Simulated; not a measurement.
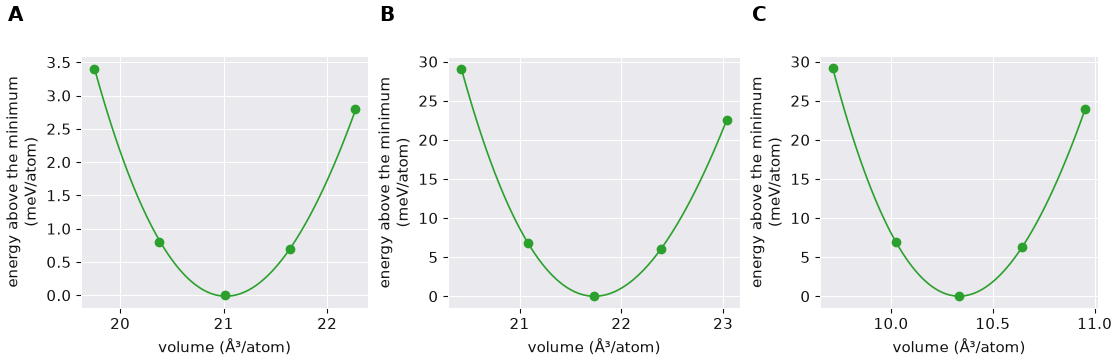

Each panel shows the energy above the minimum against volume for one of these solids: Li, Im-3m (No. 229); SiC, F-43m (No. 216); TePd, P6_3/mmc (No. 194).

Calculation: third-order Birch-Murnaghan fit to density functional energies at scaled volumes of the given relaxed cell, shape and atoms relaxed at each volume (as far as symmetry leaves them free); energies count from the fitted minimum; plane waves with PAW datasets, Γ-centred k mesh. Level: r2SCAN, no spin polarisation.

### Match the panels to the solids.

A is Li (energy above the minimum from 0.0 meV/atom to 3.4 meV/atom, V0 21.02 Å³/atom, B0 13.1 GPa); B is TePd (energy above the minimum from 0.0 meV/atom to 29.1 meV/atom, V0 21.74 Å³/atom, B0 105 GPa); C is SiC (energy above the minimum from 0.0 meV/atom to 29.2 meV/atom, V0 10.33 Å³/atom, B0 227 GPa).

Run times: 15 of the runs behind this took 1.9 s to 3.5 min of wall time each (median 3 s), on one thread of Arm Neoverse V2. The hosts were shared with other jobs. The program was a development build.
